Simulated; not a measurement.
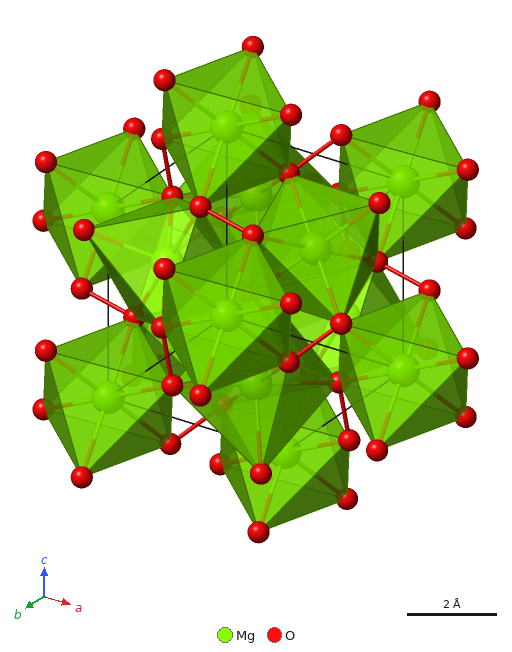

The starting point is solid MgO2 (set up in Pa-3). Style: polyhedral. Shown: the cell of the calculation, from a free direction.

Computed with DFT r2SCAN, scalar-relativistic, plane waves, PAW. Set-up: plane-wave cutoff 500 eV; k-point mesh 6 × 6 × 6; occupations gaussian; smearing width 0.02 eV; no spin polarisation.

Change: The volume is changed by +3.0 %. The atoms are relaxed in that cell.

The input:
```yaml
crystal:
  lattice:
    - [4.8820395944, 0.0, 0.0]
    - [0.0, 4.8820395944, 0.0]
    - [0.0, 0.0, 4.8820395944]
  atoms:
    - { symbol: Mg, position: [0.0, 0.5, 0.5] }
    - { symbol: Mg, position: [0.5, 0.5, 0.0] }
    - { symbol: Mg, position: [0.5, 0.0, 0.5] }
    - { symbol: Mg, position: [0.0, 0.0, 0.0] }
    - { symbol: O, position: [0.41116986, 0.08883014, 0.91116986] }
    - { symbol: O, position: [0.08883014, 0.91116986, 0.41116986] }
    - { symbol: O, position: [0.91116986, 0.41116986, 0.08883014] }
    - { symbol: O, position: [0.58883014, 0.58883014, 0.58883014] }
    - { symbol: O, position: [0.41116986, 0.41116986, 0.41116986] }
    - { symbol: O, position: [0.08883014, 0.58883014, 0.91116986] }
    - { symbol: O, position: [0.91116986, 0.08883014, 0.58883014] }
    - { symbol: O, position: [0.58883014, 0.91116986, 0.08883014] }
basis:
  ecutwfc: 500
kpoints:
  mp_grid: { grid: [6, 6, 6] }
hamiltonian:
  xc: r2scan
scf:
  occupations: { method: gaussian, width: 0.02 }
output:
  forces: true
  stress: true
  eigenvalues: true
  write_density: true
  write_potential: true
  elf: true
  volumetric_format: npy
relax:
  adjacent_minimum: "off"
  f_tol: 0.01
  max_steps: 30
```

Launched with:
```bash
dft run input.yaml --threads 4 --pin off --max-ram 10240MiB --backend cpu --events-out ev --progress --plain --runs-dir out
```

**What is the effect?**

The energy rises by 3.6 meV per atom. Pressure: 0.0 GPa before, −3.9 GPa after. Cell: a = b = c 4.834 → 4.882 Å (+1.0 %). Volume +3.0 %. The largest moves relative to the cell, 0.004 Å, are those of 8 atoms (O5, O6, O7, O8 and others). O5 goes along [1 −1 1]. Mg stays in place. Some distances before and after: Mg–O 2.078 → 2.100 Å, O–O 1.488 → 1.494 Å. The space group stays Pa-3 (No. 205).

Wall times with 12 atoms in the input: r2SCAN relaxation, 38 s; r2SCAN single point, 38 s. They ran on 4 threads of Intel Xeon at 2.5 GHz (Skylake/Cascade Lake). This isn't a like-for-like benchmark. The hosts were shared, and the program was a development build.
